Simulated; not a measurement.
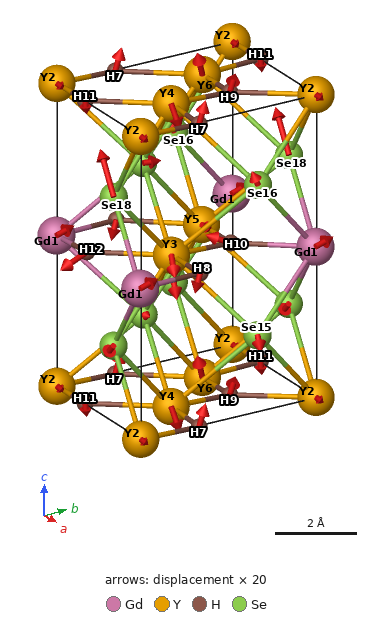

A relaxation of a crystal of GdY5H6Se6 (set up in P1). The starting structure is drawn; red arrows show the displacements, magnified 20 times.

The picture is a ball-and-stick view of the cell of the calculation, seen slightly off an axis.

These are results of DFT PBEsol+U, scalar-relativistic, plane waves, PAW, not measurements.

Input file:
```yaml
crystal:
  lattice:
    - [5.7031442097, -3.2927118447, 0.0]
    - [0.0, 6.5854236894, 0.0]
    - [0.0, 0.0, 7.7155421842]
  atoms:
    - { symbol: Gd, position: [0.9976944911, -0.0049783046, 0.4986275619], spin: 7.0 }
    - { symbol: "Y", position: [0.9976360024, -0.0020209593, 0.0008306564] }
    - { symbol: "Y", position: [0.6613589079, 0.3339330949, 0.5029011581] }
    - { symbol: "Y", position: [0.6636661169, 0.331127884, 0.004243031] }
    - { symbol: "Y", position: [0.3312503922, 0.6635936844, 0.5011254507] }
    - { symbol: "Y", position: [0.3304110383, 0.668555307, -0.004398785] }
    - { symbol: H, position: [-0.0029016753, 0.3315087583, -0.004469687] }
    - { symbol: H, position: [-0.000797774, 0.3366135102, 0.5034656036] }
    - { symbol: H, position: [0.6681761185, 0.6638648466, -0.0025146613] }
    - { symbol: H, position: [0.666048755, 0.6700727712, 0.498142926] }
    - { symbol: H, position: [0.3318001737, 0.9991262226, 0.0023380354] }
    - { symbol: H, position: [0.3352804052, 1.0070341799, 0.5021956091] }
    - { symbol: Se, position: [0.3309509861, 0.3333681293, 0.2492539323] }
    - { symbol: Se, position: [0.3311023425, 0.3298526468, 0.7503496475] }
    - { symbol: Se, position: [-0.0037051151, 0.6654145531, 0.251704673] }
    - { symbol: Se, position: [-0.0010898724, 0.6669486177, 0.7480606803] }
    - { symbol: Se, position: [0.6680547813, 1.0003089164, 0.2514712708] }
    - { symbol: Se, position: [0.6697361231, 1.0009955616, 0.7433081214] }
basis:
  ecutwfc: 420
kpoints:
  mp_grid: { grid: [3, 3, 2] }
hamiltonian:
  xc: pbesol
  hubbard: { sites: [{ species: Gd, l: f, u_eff: 6.0 }] }
scf:
  occupations: { method: gaussian, width: 0.02 }
  lower_state_search: "off"
output:
  forces: true
  stress: true
  eigenvalues: true
  populations: true
  hubbard: { sites: [{ species: Gd, l: f }] }
  write_density: true
  write_potential: true
  elf: true
  volumetric_format: npy
magnetization:
  spin_polarized: true
relax:
  adjacent_minimum: "off"
  f_tol: 0.03
  max_steps: 45
  cell: { stress_tol: 0.2 }
```

Launched with:
```bash
dft run input.yaml --threads 8 --pin off --max-ram 14336MiB --backend cpu --events-out ev --progress --plain --runs-dir out
```

Describe the change and its energy.

Over 1 accepted move (3 points after the start) the energy falls by 74.0 meV per cell of the calculation. Largest force component: 0.51 eV/Å at the start, 0.0049 eV/Å at the end. The pressure goes from 0.18 to 0.01 GPa. The line search rejected the trial step at point 1 of the run, counted from 0. The SCF was repeated once at an unchanged geometry on a basis and grid sized afresh for the cell, which shifted the energy by less than 0.05 meV per cell of the calculation at most. The atom that moves furthest relative to the cell is Se18 (0.064 Å roughly along [−2 0 3]). By element the largest moves are Se 0.064 Å, H 0.048 Å, Y 0.038 Å, Gd 0.030 Å. Cell: a unchanged at 6.585 Å, b 6.585 → 6.584 Å (0.0 %), c 7.716 → 7.724 Å (+0.1 %). Volume +0.1 %. Some distances before and after: Y5–H12 2.249 → 2.188 Å, Y4–Se18 2.978 → 2.917 Å, Gd1–Se15 2.885 → 2.932 Å, Y4–Se16 2.965 → 2.917 Å. Bond angles that change, for instance: Gd1–Se18–Y3 83.6° → 81.0°, Y3–Se18–Y6 133.8° → 136.1°, Y3–H10–Y5 118.3° → 120.7°. The run took 70 s on 8 threads of Arm Neoverse V1 (shared host), peak memory 1.8 GiB.
